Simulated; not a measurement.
A series of calculations on B25P23

**1. Relaxation**

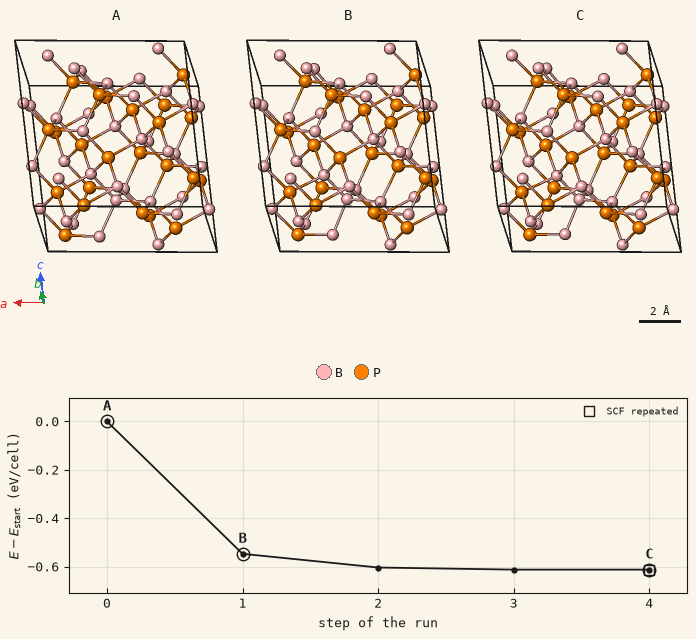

Frames of a relaxation of a defect cell of composition B₂₅P₂₃, marked on the history of the run. The picture is a ball-and-stick view of the cell of the calculation, seen from a free direction.

Case: B on a P site (b), charge +0, atoms relaxed at the host's cell.

Level of theory: DFT PBE, scalar-relativistic, plane waves, PAW. (plane-wave cutoff 420 eV; k-point mesh 2 × 2 × 2; occupations gaussian; smearing width 0.01 eV; mesh shifted by (0.5, 0.5, 0.5); no spin polarisation; atoms relaxed in a fixed cell; force threshold 0.025 eV/Å; at most 45 steps)

**What happens along the run?**

The energy falls by 0.612 eV per cell of the calculation in 3 accepted moves (4 points after the start). The largest force component goes from 2 to 0.02 eV/Å. 1 step only repeated the SCF at the same geometry. The largest move is that of a B atom, 0.15 Å along [−1 −1 −1]. By element the largest moves are B 0.15 Å, P 0.05 Å. The cell stays as it was. Among the contacts that change: B–B 1.986 → 1.776 Å, B–B 1.964 → 1.847 Å, B–P 1.964 → 1.988 Å, B–P 1.986 → 1.964 Å. Among the angles between lasting bonds that change: B–B–P 109.9° → 115.8°, B–P–B 109.9° → 114.8°, P–B–P 109.1° → 105.0°. The run took 50 s on 4 threads of Arm Neoverse V1 (shared host), peak memory 1.1 GiB. From step 0 to 1: B atoms move most (0.11 Å), energy −0.547 eV per cell of the calculation. From step 1 to 4: a B atom moves most (0.05 Å), energy −65.3 meV per cell of the calculation.

Limits of the set-up: the k-point mesh may be coarse for a cell with partly filled bands; the periodic images lie only 8.3 Å apart, so the values are limited by the cell's size.

**2. Relaxation**

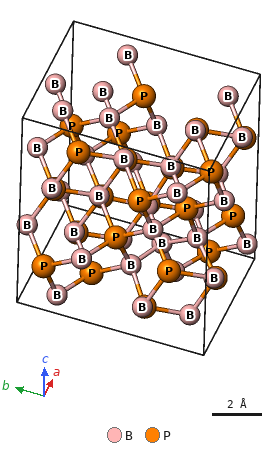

This is the input geometry for a relaxation of a defect cell of composition B25P23 (cell charge −1). A ball-and-stick model of the cell of the calculation, seen from a free direction.

Case: B on a P site (b), charge -1, atoms relaxed at the host's cell.

Computed with an electronic-structure code, DFT PBE, scalar-relativistic, plane waves, PAW.

Set-up: plane-wave cutoff 420 eV; k-point mesh 2 × 2 × 2; occupations gaussian; smearing width 0.01 eV; mesh shifted by (0.5, 0.5, 0.5); collinear spin; atoms relaxed in a fixed cell; force threshold 0.025 eV/Å; at most 45 steps.

```
B P
1.0
     3.19974   -5.54212   -5.30562
    -6.39949    0.00000   -5.30562
     3.19974    5.54212   -5.30562
B P
25 23
Direct
  0.65721 0.49054 0.32388
  0.33185 0.16519 0.99852
  0.00001 0.33316 0.16606
  0.49940 0.83335 0.16650
  0.49983 0.33273 0.66668
  0.16724 0.00027 0.33207
  0.83235 0.66547 0.00021
  0.16693 0.49873 0.83391
  0.83213 0.16688 0.49901
  0.66540 0.00057 0.83360
  0.33354 0.66568 0.49880
  0.99967 0.83300 0.66634
  0.66534 0.83392 0.49754
  0.34738 0.48906 0.16824
  0.00059 0.66420 0.33201
  0.50157 0.18071 0.32240
  0.49959 0.66631 0.83338
  0.16672 0.33292 0.49964
  0.83298 0.00005 0.16626
  0.16750 0.83079 0.00002
  0.83087 0.49868 0.66726
  0.65573 0.33490 0.01404
  0.33335 0.00083 0.66413
  0.99746 0.16668 0.83417
  0.54562 0.37896 0.21229
  0.20845 0.04178 0.87511
  0.87090 0.21147 0.04444
  0.37777 0.70423 0.04480
  0.37814 0.21110 0.53756
  0.04256 0.87503 0.20875
  0.70635 0.53940 0.87992
  0.04170 0.37542 0.70923
  0.70606 0.04659 0.37302
  0.54209 0.87589 0.70837
  0.21325 0.53968 0.37273
  0.87536 0.70869 0.54203
  0.54348 0.70556 0.37394
  0.21197 0.37563 0.04436
  0.87222 0.54061 0.21015
  0.37770 0.04530 0.20897
  0.37566 0.54208 0.70861
  0.04194 0.20899 0.37541
  0.70874 0.87527 0.04232
  0.04195 0.70777 0.87611
  0.70727 0.37682 0.53889
  0.54230 0.21103 0.87864
  0.20944 0.87529 0.54110
  0.87443 0.04277 0.70862
```

> Predict the outcome.

B25 moves most: 0.028 Å along [−1 −1 −1]. Largest moves by element: B 0.028 Å, P 0.008 Å. The cell doesn't change. Near-neighbour distances that change, for instance: B1–B25 1.776 → 1.811 Å, B14–B25 1.847 → 1.826 Å, B13–P33 1.990 → 1.983 Å, B10–P34 1.980 → 1.986 Å. Over 3 geometry steps the energy falls by 31.0 meV per cell of the calculation. The largest force component goes from 0.6 to 0.0023 eV/Å. The program noted that the starting moments weren't kept. Cost: 94 s on 4 threads of Arm Neoverse V1, on a shared host, peak memory 1.8 GiB.

Step by step:

```json
{"step": "0", "E − E(0), meV/atom": "0.00", "largest force component, eV/Å": "0.6030"}
{"step": "1", "E − E(0), meV/atom": "-0.50", "largest force component, eV/Å": "0.2335"}
{"step": "2", "E − E(0), meV/atom": "-0.64", "largest force component, eV/Å": "0.0358"}
{"step": "3", "E − E(0), meV/atom": "-0.65", "largest force component, eV/Å": "0.0023"}
```

Limits of the set-up: the k-point mesh may be coarse for a cell with partly filled bands; the periodic images lie only 8.3 Å apart, so the values are limited by the cell's size; the cell is charged, on a uniform background, and energies carry no finite-size correction.

**3. Defect**

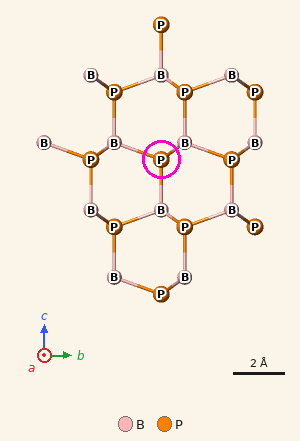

Perfect BP. The picture is a ball-and-stick view of the atoms within 5.4 Å of one point, in a slice 4.2 Å thick across the line of sight, seen along the a axis.

Level of theory: DFT PBE, scalar-relativistic, plane waves, PAW. Settings: plane-wave cutoff 420 eV; k-point mesh 2 × 2 × 2; occupations gaussian; smearing width 0.01 eV; mesh shifted by (0.5, 0.5, 0.5); no spin polarisation. The cell is small and the k-mesh coarse, so the numbers are rough. A uniform background neutralises the charged cell. The axes drawn are those of the host's conventional cell.

A phosphorus atom is replaced by boron at the ringed place, in charge state −2. The supercell has 48 sites, and the atoms are relaxed at the host's cell.

### How do the neighbours respond?

In the host the P atom has 4 B at 1.96 to 1.99 Å; the B atom ends with 4 B at 1.81 to 1.84 Å. Of the host's atoms, a boron atom moves furthest from its site, by 0.16 Å.

The relaxed defect, seen from the same direction:

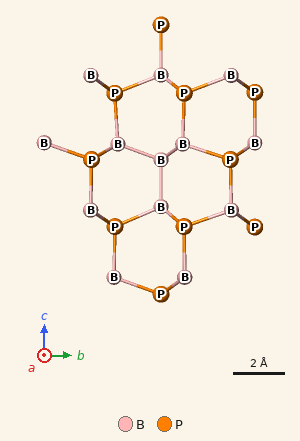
